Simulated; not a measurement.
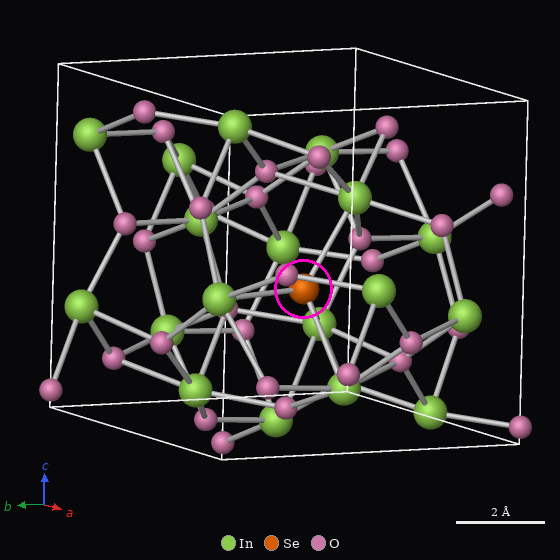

The figure gives a ball-and-stick picture of the atoms, viewed from a general direction. Atoms at the boundary of the supercell (the box) are drawn once for each face, edge or corner they touch. The host is In2O3, in a cell of 40 sites, and the cell is neutral. A ring marks the defect's site.

> Describe the defect.

Selenium on an oxygen site (a substitutional impurity). It is bonded to four In at about 2.4 to 2.5 Å. Not all metal-metal contacts are counted.

The atoms were relaxed in the host's cell with the program, DFT PBEsol, scalar-relativistic, plane waves, PAW.

The PBEsol relaxation behind this (40 atoms in its input) took 49 s (wall time) on 8 threads of AMD EPYC 7B13 (Zen 3), with a peak memory of 2 GiB. The machine was shared, so the time is rough. The program was a development build.
